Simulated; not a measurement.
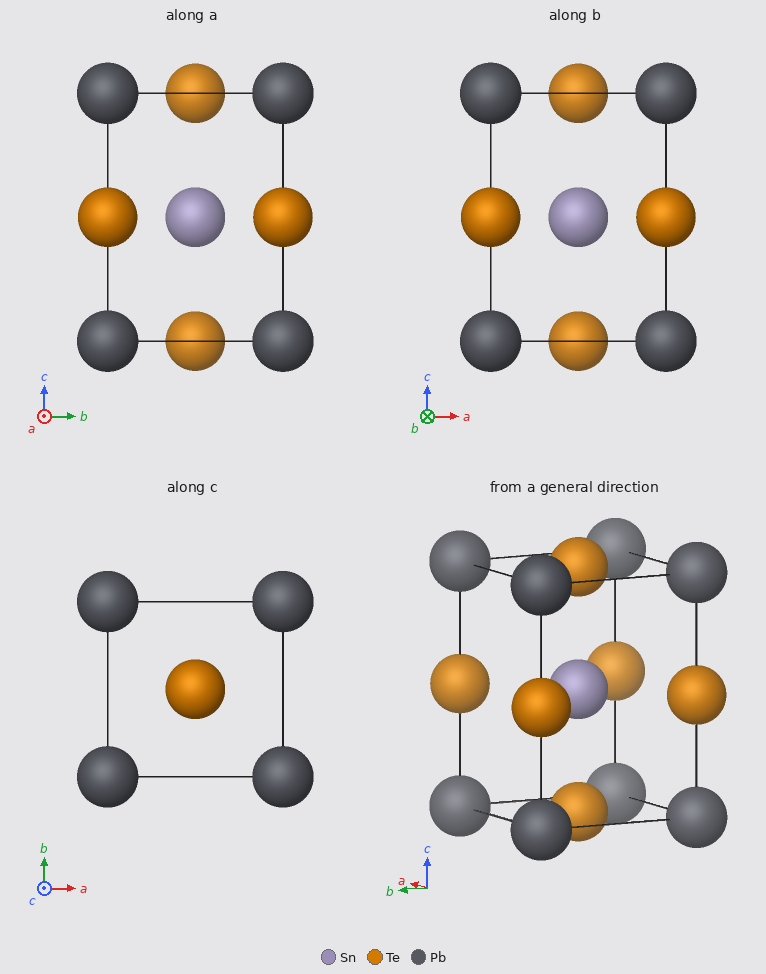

Drawn in the spheres-only manner and seen along the a axis, along the b axis, along the c axis and from a general direction. The wireframe shows the conventional unit cell.

Edges and angles: a = 4.50 Å, b = 4.50 Å, c = 6.36 Å, α = 90.00°, β = 90.00°, γ = 90.00°.

> Which compound is drawn?

SnTe$_{2}$Pb. The cell holds 1 Sn, 2 Te, 1 Pb, counting shared atoms by their share.

> What space-group symmetry does the structure have?

P4/mmm (No. 123), with Sn on 1d, Te on 1b, Te on 1c and Pb on 1a.

The starting point was a structure listed in the Materials Project. The cell was then strained or its atoms displaced on purpose. It was relaxed at fixed volume with DFT PBE, scalar-relativistic, plane waves, PAW.

The PBE fixed-volume relaxation behind this (4 atoms in its input) took 28 s (wall time) on one thread of Intel Xeon Platinum 8488C (Sapphire Rapids). The host was shared, so the time is rough. The program was a development build.
